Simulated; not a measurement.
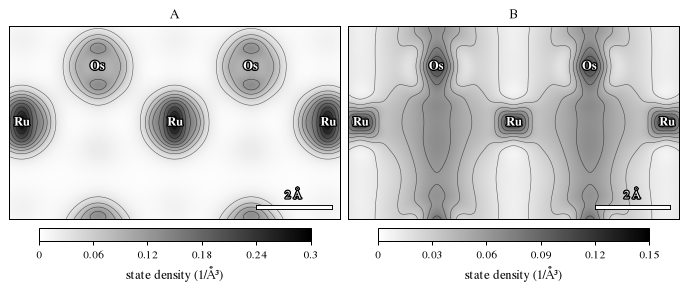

OsRu: densities of the states in two energy windows, on the (110) plane of the conventional cell.

Space group P-6m2; the calculation finds a residual pressure of about −13 GPa at this fixed cell. Spin-orbit coupling, left out here, splits and shifts the levels of such heavy elements, by tenths of an eV up to several eV. The cell comes from a database of computed structures, not from a measurement.

These are results of DFT LDA, scalar-relativistic, plane waves, PAW, not measurements.

In a PAW calculation such maps are meaningful between the atoms, not at the nuclei.

### Match the panels to the energy ranges (zero at the Fermi level): −9.7 to −6.5 eV and −0.25 to +0.25 eV.

Panel A: −0.25 to +0.25 eV, the states at the Fermi level, mainly Ru 4d (50 %) and Os 5d (45 %).
Panel B: −9.7 to −6.5 eV, the lower third of the occupied valence band, mainly Os 6s (30 %), Os 5d (30 %) and Ru 4d (20 %).
The characters are Löwdin shares on a minimal set of atomic orbitals.

Time and hardware: of two timed runs behind this (inputs of 2 atoms), the shorter took 15 s of wall time and the longer 33 s, on one thread of Arm Neoverse N1. The hosts were shared, and the program was a development build.
